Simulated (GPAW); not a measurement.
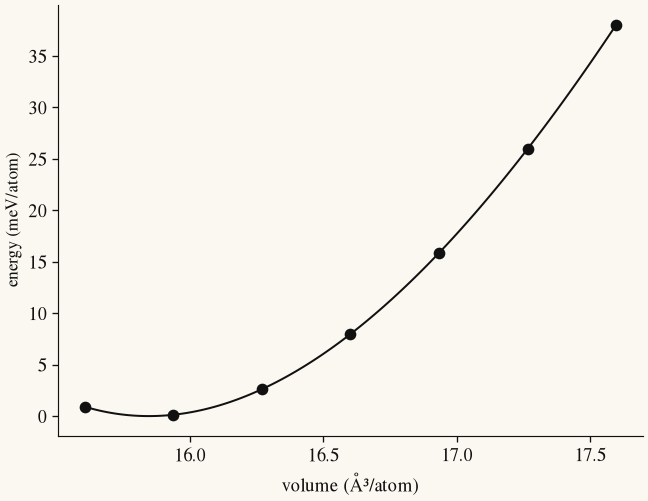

Plotted: energy against volume.

Method: PAW DFT in plane waves, on a grid or in atomic orbitals, no spin polarisation; energies at scaled volumes of the given cell, shape and fractions fixed, counted from the fit's minimum, third-order Birch-Murnaghan fit (GPAW 26.7.0). Level: BLYP with D4.

Question: For which of these solids was it computed?
A. Ge, Fd-3m (No. 227)
B. Pb, Fm-3m (No. 225)
C. Al, Fm-3m (No. 225)

Answer: C, Al: energy from 0.14 meV/atom to 38.05 meV/atom, V0 15.85 Å³/atom, B0 78 GPa. The others give: Pb, energy from −0.04 meV/atom to 41.58 meV/atom, V0 31.41 Å³/atom, B0 40.3 GPa; Ge, energy from 0.20 meV/atom to 55.93 meV/atom, V0 23.7 Å³/atom, B0 58.8 GPa.

For Pb, limits of the calculation: spin-orbit coupling left out, heavy elements.

Time and hardware: 3 timed runs behind this (BLYP+D4 equation of state) took 44 to 47 s of wall time each, on one thread of Arm Neoverse V1 or Arm Neoverse V2. The hosts were shared, so the times are rough.
